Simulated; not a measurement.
# Ti: single-point calculation

Ti (Im-3m, 1 atom in the cell), computed with DFT, PBE, paw_fr, spin-orbit coupling, PAW set soft_1.

The structure derives from an entry of the Crystallography Open Database.

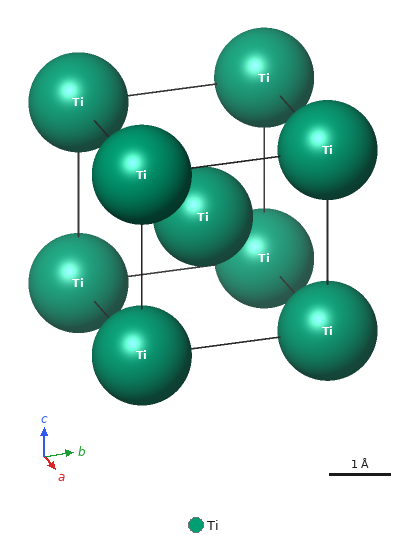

Figure 1. The input geometry (spheres-only view of the cell 2 times as large as that of the calculation, set on its symmetry axes, seen at an oblique angle). An atom can appear more than once, as a periodic image.

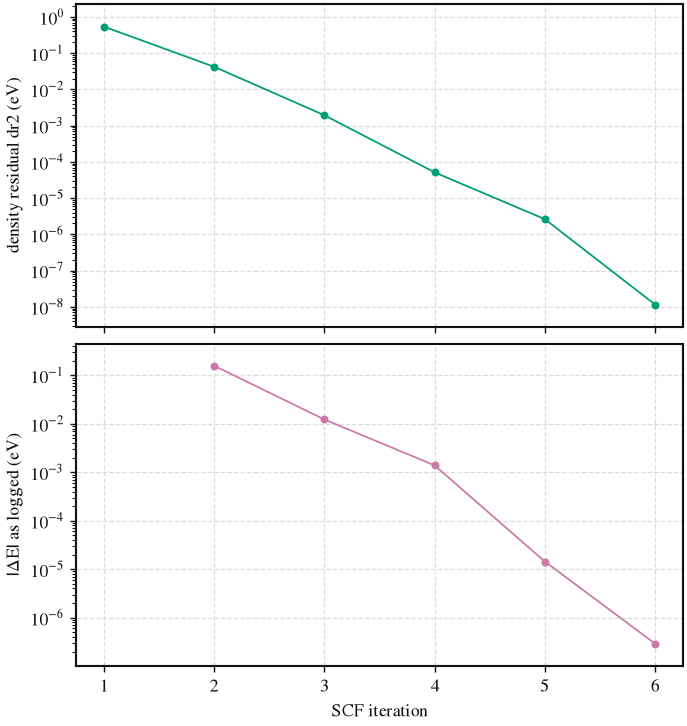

Figure 2. Convergence of the self-consistent field: density residual dr2 and size of the energy change against the SCF iteration. The residual falls at every step.

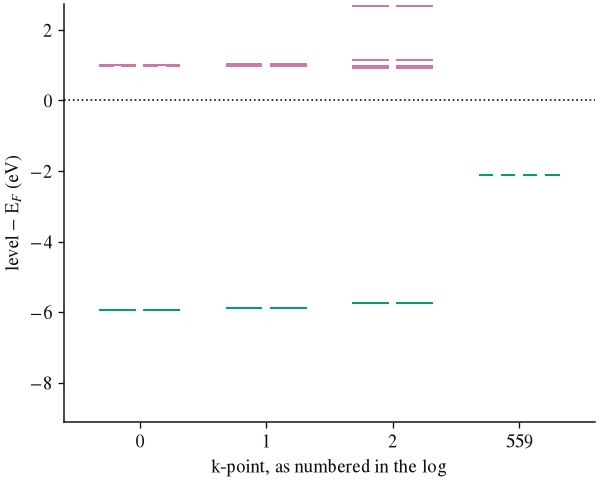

Figure 3. Kohn–Sham levels near the Fermi level (dotted) at the few k-points that the log prints; levels within 0.02 eV of each other stand side by side. The system is metallic on the full mesh.

The input and output of the run follow.

### Input file
```yaml
crystal:
  lattice:
    - [-1.6276679631, 1.6276679631, 1.6276679631]
    - [1.6276679631, -1.6276679631, 1.6276679631]
    - [1.6276679631, 1.6276679631, -1.6276679631]
  atoms:
    - { symbol: Ti, position: [0.0, 0.0, 0.0] }
basis:
  ecutwfc: 420
kpoints:
  mp_grid: { grid: [27, 27, 27] }
hamiltonian:
  xc: pbe
  pseudopotentials: { kind: paw_fr, paw: { folder: soft_1 } }
scf:
  occupations: { method: gaussian, width: 0.1 }
output:
  forces: true
  eigenvalues: true
  stress: true
magnetization:
  noncollinear: true
  spin_orbit: true
```

Launched with:
```bash
dft run input.yaml --threads 4 --pin off --max-ram 12288MiB --backend cpu --events-out ev --progress --plain --runs-dir out
```

### Log
```
Engine: dft, aarch64-unknown-linux-gnu
Pseudopotentials: kind: paw_fr
Pseudopotential: Ti, paw, valence charge 12, recommended cutoff 420 eV (normal), [file]
Functional definition: PBE
  parameter kappa = 0.804
  parameter beta = 0.06672455060314922
  exchange = pbe_x(kappa = kappa, mu = beta*pi^2/3)
  correlation = pbe_c(beta = beta)
non-collinear run that drives no moment, with spin-orbit: no starting moment large enough to seed its density (crystal.atoms[].spin), no starting occupations that ask for one, no magnetisation constraint and no magnetic field, so the semilocal B_xc is pinned to zero
Crystal: 1 atoms, lattice volume = 17.249 Å³
Basis set: ecut = 420 eV, 321 PW (Γ), exchange–correlation on 40×40×40 points (8 copies of the dense FFT grid, shifted against one another)
Bands: 20, of which v1, the nominal top of the filled ones, is band 12 counted from 1 (11 counted from 0)
Symmetry: 48 space group operations + 48 with time reversal
Magnetic group: BNS 229.141 (UNI 1643), of the structure as read, at distance tolerance 2.6e-5 Å
k-points: 560 of 19683
Projection manifold: j_resolved (fully-relativistic pseudo-atomic orbitals)
Non-local potential: Ti, projectors of the file, resolved by j, l = 0: 3, l = 1: 4, l = 2: 6, l = 3: 2
PAW form: soft (Blöchl's): semilocal exchange-correlation on the pseudo side does not see the compensation charge
PAW one-centre angular grid: Ti, 590 points (default); XC on 96 Gauss nodes
Initial density: superposition of atomic densities (chi_scale 0.1, normalization cell)
Initial wavefunctions: pseudopotential atomic-orbital guess
Functional: x = pbe(κ = 0.804, μ = 0.2195149727645171), c = pbe(β = 0.06672455060314922)
SCF iter   1: F=—  HF=-2499.804604 eV  |F-HF|=—  |Δ(HF+E_count)|=         —  Δρ=5.36e-2  dr2=5.40e-1  dr2_m=0.00e0 (ungated)  ethr=3.10e-3  |M|=0.00e0 ∫|m|=0.00e0 μB  |m|>n=0.0e0 m-floor=0.0e0 τ_xc=0.0e0  β_m=0.30  ⟨swp⟩=6.4  Hψ=30555  notcnv=0  defer=48
preconditioner: auto → none  [metal: Δε(μ)=0.002 eV  Ē_g=4.512 eV  σ=0.100 eV  W_gap=0.01  n_scr=0 (ndim 8)  ℏωp=17.9 eV  f_vac=0.000  D(μ)=2.24/eV (n_scr^D=42)]
SCF iter   2: F=—  HF=-2499.646514 eV  |F-HF|=—  |Δ(HF+E_count)|=   1.58e-1  Δρ=1.44e-2  dr2=4.21e-2  dr2_m=0.00e0 (ungated)  ethr=3.10e-3  |M|=0.00e0 ∫|m|=0.00e0 μB  |m|>n=0.0e0 m-floor=0.0e0 τ_xc=0.0e0  β_m=0.35  ⟨swp⟩=2.9  Hψ=11306  notcnv=0  defer=1420
SCF iter   3: F=—  HF=-2499.634242 eV  |F-HF|=—  |Δ(HF+E_count)|=   1.23e-2  Δρ=4.71e-3  dr2=1.94e-3  dr2_m=0.00e0 (ungated)  ethr=3.51e-4  |M|=0.00e0 ∫|m|=0.00e0 μB  |m|>n=0.0e0 m-floor=0.0e0 τ_xc=0.0e0  β_m=0.62  ⟨swp⟩=2.3  Hψ=7982  notcnv=0  defer=1420
SCF iter   4: F=—  HF=-2499.632856 eV  |F-HF|=—  |Δ(HF+E_count)|=   1.39e-3  Δρ=5.81e-4  dr2=5.15e-5  dr2_m=0.00e0 (ungated)  ethr=1.62e-5  |M|=0.00e0 ∫|m|=0.00e0 μB  |m|>n=0.0e0 m-floor=0.0e0 τ_xc=0.0e0  β_m=0.74  ⟨swp⟩=3.0  Hψ=9700  notcnv=0  defer=1420
SCF iter   5: F=—  HF=-2499.632842 eV  |F-HF|=—  |Δ(HF+E_count)|=   1.44e-5  Δρ=1.36e-4  dr2=2.63e-6  dr2_m=0.00e0 (ungated)  ethr=4.29e-7  |M|=0.00e0 ∫|m|=0.00e0 μB  |m|>n=0.0e0 m-floor=0.0e0 τ_xc=0.0e0  β_m=0.87  ⟨swp⟩=2.2  Hψ=8567  notcnv=0  defer=1420
SCF iter   6: F=-2499.632841 eV  HF=-2499.632841 eV  |F-HF|=8.95e-10  |Δ(HF+E_count)|=   2.91e-7  Δρ=9.84e-6  dr2=1.16e-8  dr2_m=0.00e0 (ungated)  ethr=8.33e-10  |M|=0.00e0 ∫|m|=0.00e0 μB  |m|>n=0.0e0 m-floor=0.0e0 τ_xc=0.0e0  ⟨swp⟩=6.0  Hψ=25551  notcnv=0
SCF 1 converged in 6 iterations: F = -2499.632841 eV  dr2 = 1.16e-8
  greatest PAW one-centre occupation: 0.999 electrons in one spin orbital (limit 2), on the Ti atom at site 0 (counted from 0), in its partial waves of l = 0
SCF converged after 6 iterations
Magnetization: |M| = 0.0000 μB,  M = (+0.0000, +0.0000, +0.0000) μB
Absolute magnetization: 0.0000 μB (∫|m|)
  site 0: m = (+0.0000, +0.0000, +0.0000) μB, |m| = 0.0000 μB  (R = 1.16 Å)
Free energy (F): -2499.632841 eV
Harris-Foulkes:  -2499.632841 eV  (|F-HF|=8.95e-10)
Internal energy: -2499.621816 eV  (E = F + TS)
E sigma→0 (E₀):  -2499.627329 eV
Entropy (-TS):   -0.011026 eV (-11.026 meV/atom)
Fermi energy:    13.144883 eV
--- Per-component energies (eV) ---
  E_band       = -156.396933
  E_kinetic    = 281.514943
  E_local      = -869.607985  (includes V_loc(G=0)·N_el)
  E_nonlocal   = 60.827365
  E_hartree    = 345.232768
  E_xc         = -116.126326
  E_vxc        = -145.416560  (∫ρ·V_xc dr)
  E_paw        = -1042.422567  (= ΣΔE_a)
  E_vpaw       = -174.176213  (= ΣTr[D̂ρ^β])
  E_aug_tail   = -0.000076  (compensation charges beyond the density's cutoff)
  E_ewald      = -1159.039937
  E_smearing   = -0.011026  (= −TS)
  E_closure    = -0.000000  (closes the sum)
  Σ components = -2499.632841   (vs F -2499.632841, Δ=0.00e0)
--- Forces (eV/Å), atoms counted from 1 ---
  atom   1  Ti    -0.00000000    -0.00000000     0.00000000
  max |Σ_I F_I| component: 1.13e-32 eV/Å
--- Stress (GPa, compression-positive) ---
       -0.016317      -0.000000      -0.000000
       -0.000000      -0.016317       0.000000
       -0.000000      -0.000000      -0.016317
  P = ⅓ Tr σ = -0.0163 GPa (-0.163 kbar)
--- Band table (eV; the first three rows and the last of 560) ---
  k-point 0: bands = ["-43.3261", "-43.3261", "-19.6423", "-19.6423", "-18.9728", "-18.9728", "-18.9728", "-18.9728", "7.2046", "7.2046", "14.1331", "14.1331", "14.1331", "14.1331", "14.1607", "14.1607", "15.9201", "15.9201", "15.9201", "15.9201"]
  k-point 1: bands = ["-43.3243", "-43.3243", "-19.6464", "-19.6464", "-18.9800", "-18.9800", "-18.9742", "-18.9742", "7.2520", "7.2520", "14.1160", "14.1160", "14.1371", "14.1371", "14.1811", "14.1811", "15.8932", "15.8932", "15.9213", "15.9213"]
  k-point 2: bands = ["-43.3189", "-43.3189", "-19.6588", "-19.6588", "-19.0011", "-19.0011", "-18.9783", "-18.9783", "7.3926", "7.3926", "14.0547", "14.0547", "14.1173", "14.1173", "14.2813", "14.2813", "15.8213", "15.8213", "15.9256", "15.9256"]
  k-point 559: bands = ["-43.0951", "-43.0951", "-20.0984", "-20.0984", "-19.4547", "-19.4547", "-19.4535", "-19.4535", "11.0258", "11.0258", "11.0270", "11.0270", "17.0467", "17.0467", "17.0629", "17.0629", "17.1051", "17.1051", "21.4403", "21.4403"]
```

### Key numbers

| quantity | value |
| --- | --- |
| outcome | converged |
| space group (tolerance 0.01 Å) | Im-3m (229) |
| electrons treated | 12 |
| free energy | −2499.6328 eV |
| Fermi energy | 13.145 eV |
| gap on the k-point mesh | none (metallic) |
| net moment of the cell | 0.00 μB |
| integrated absolute moment | 0.00 μB |
| pressure | −0.02 GPa |
| largest force (length of the vector) | under 0.001 eV/Å |
| hardware | 4 threads of Arm Neoverse V1, 24 GiB of memory available, shared host |
| wall time | 6.7 s (CPU time 25 s) |
| peak memory | 0.64 GiB |

### Remarks

Settings noted for this run: hamiltonian.pseudopotentials set to {"kind": "paw_fr"}; magnetization set to {"noncollinear": true, "spin_orbit": true}; kpoints.mp_grid.grid set to [27, 27, 27] (from [18, 18, 18]). The electronic state found may not be the lowest one.
